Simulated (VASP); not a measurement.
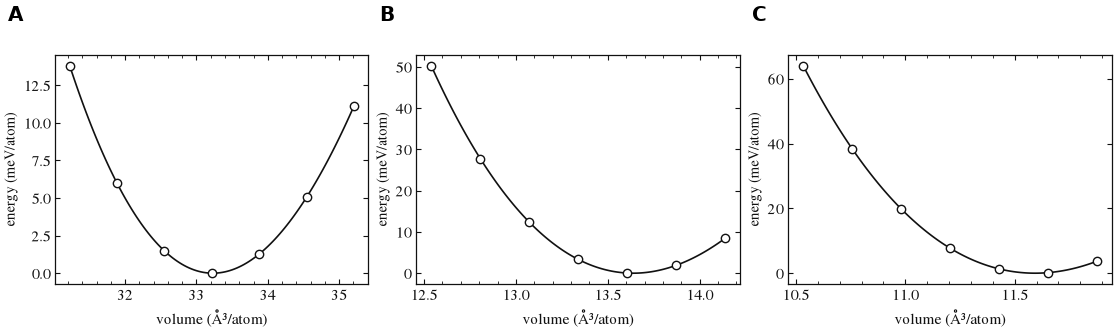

Each panel shows the energy against volume for one of these solids: AlCo, Pm-3m (No. 221); Gd, Im-3m (No. 229); TiNi, Pm-3m (No. 221).

Calculation (VASP 6.6.1): plane-wave DFT, collinear spins; energies at scaled volumes of the given cell, shape and fractions fixed, counted from the fit's minimum, third-order Birch-Murnaghan fit. Level: PBE, collinear spin.

Question: Match the panels to the solids.

Answer: A is Gd (energy from 0.00 meV/atom to 13.80 meV/atom, V0 33.23 Å³/atom, B0 33.1 GPa); B is TiNi (energy from 0.03 meV/atom to 50.24 meV/atom, V0 13.64 Å³/atom, B0 157 GPa); C is AlCo (energy from 0.18 meV/atom to 64.01 meV/atom, V0 11.59 Å³/atom, B0 179 GPa).

Time and hardware: 23 timed runs behind this took 15 s to 14 min of wall time each (median 32 s), on one MPI rank of AMD EPYC 9R45 (Zen 5) or Intel Xeon Platinum 8488C (Sapphire Rapids). The hosts were shared, so the times are rough.
